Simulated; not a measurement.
Given this structure:

```cif
data_structure
_symmetry_space_group_name_H-M 'P 1'
_symmetry_Int_Tables_number 1
_cell_length_a 4.0463
_cell_length_b 4.0463
_cell_length_c 19.5298
_cell_angle_alpha 90.000
_cell_angle_beta 90.000
_cell_angle_gamma 120.000
_cell_volume 276.92
loop_
_atom_site_label
_atom_site_type_symbol
_atom_site_fract_x
_atom_site_fract_y
_atom_site_fract_z
_atom_site_occupancy
Ag1 Ag 0.00000 0.00000 0.00000 1
Sn1 Sn 0.66667 0.33333 0.83333 1
Se1 Se 0.00000 0.00000 0.74772 1
Se2 Se 0.33333 0.66667 0.91895 1
Ag2 Ag 0.66667 0.33333 0.33333 1
Sn2 Sn 0.33333 0.66667 0.16667 1
Se3 Se 0.66667 0.33333 0.08105 1
Se4 Se 0.00000 0.00000 0.25228 1
Ag3 Ag 0.33333 0.66667 0.66667 1
Sn3 Sn 0.00000 0.00000 0.50000 1
Se5 Se 0.33333 0.66667 0.41439 1
Se6 Se 0.66667 0.33333 0.58561 1
```

Question: Before looking at a picture, describe the arrangement of atoms.

Answer: The solid is AgSnSe₂. It belongs to space group R-3m (No. 166) and has a rhombohedral (trigonal R) lattice. The arrangement is known as α-NaFeO₂ type. Atoms per cell: 12 (3 Ag, 3 Sn, 6 Se). About every Ag there are six Se in an octahedral arrangement at 2.82 Å. About every Sn there are six Se in an octahedral arrangement at 2.87 Å. The coordination shell of Se holds three Sn and three Ag in an octahedral arrangement (2.87 Å to Sn, 2.82 Å to Ag). The bonds build a three-dimensional framework.

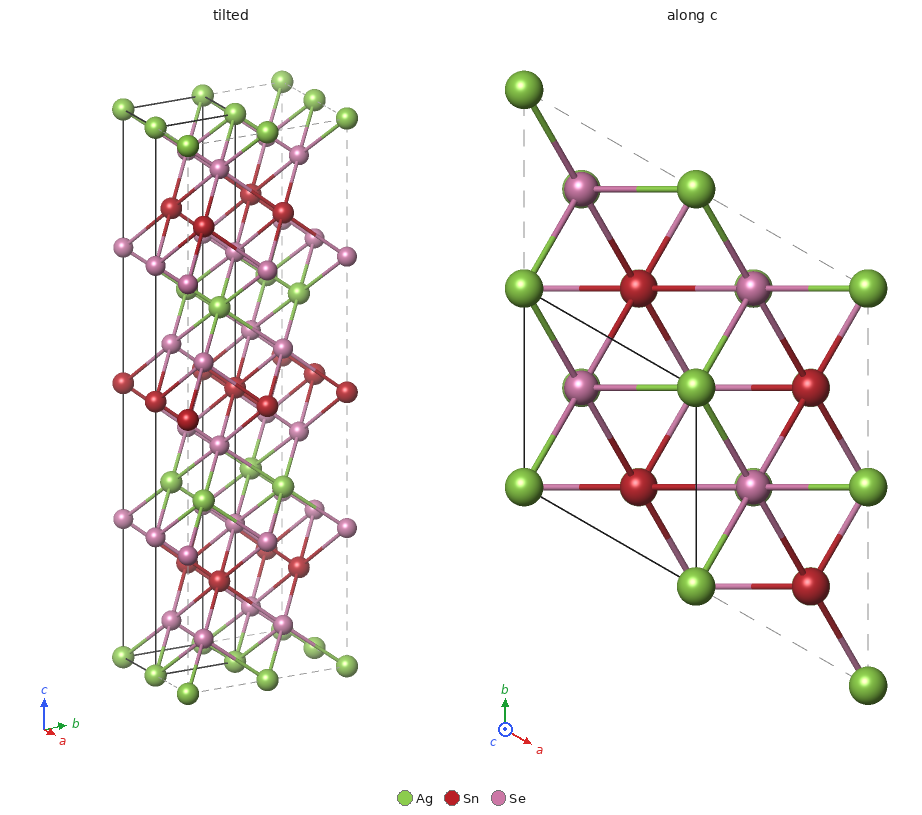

We look at a ball-and-stick model of the crystal slightly off an axis and along the c axis. One conventional unit cell is drawn solid; the view covers 2×2×1 cells.

The starting point was a structure listed in the Materials Project. Earlier steps of the study may have refined or changed the cell and positions. The program was used for an electronic-structure calculation on it.

Cost: the r2SCAN single point behind this (4 atoms in its input) needed 12 s of wall time on one thread (processor not recorded). The command was `dft run input.yaml --threads 1 --pin off --max-ram 1331MiB --backend cpu --events-out ev --progress --plain --runs-dir out`. The program was a development build.
